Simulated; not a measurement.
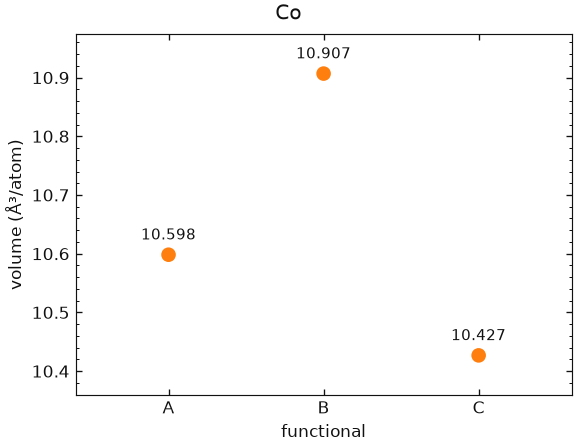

The figure shows the volume by functional for Co, space group Fm-3m (No. 225). The labels are replaced by letters. In alphabetical order the cases are: PBE; PBE+D3(BJ); PBEsol.

Starting cell:
```
Co
1.0
     0.00000    1.77210    1.77210
     1.77210    0.00000    1.77210
     1.77210    1.77210    0.00000
Co
1
Cartesian
  0.0000 0.0000 0.0000
```

Calculation: volume and cell lengths of one structure relaxed by several density functionals; plane waves with PAW datasets, Γ-centred k mesh. All runs: collinear spin. The state reached is ferromagnetic.

| setting | value |
| --- | --- |
| occupations | Gaussian |
| smearing width | 0.1 eV |

The space group named is that of the starting cell.

**Which letter stands for which functional?**

A: PBE+D3(BJ) (10.6 Å³/atom); B: PBE (10.9 Å³/atom); C: PBEsol (10.4 Å³/atom).

Wall time of the runs, where recorded: PBE cell relaxation, 38 s; PBE+D3(BJ) cell relaxation, 40 s; PBEsol cell relaxation, 54 s. They ran on one thread of Arm Neoverse V1. Each time covers all that its run computed. The hosts were shared with other jobs. The program was a development build.
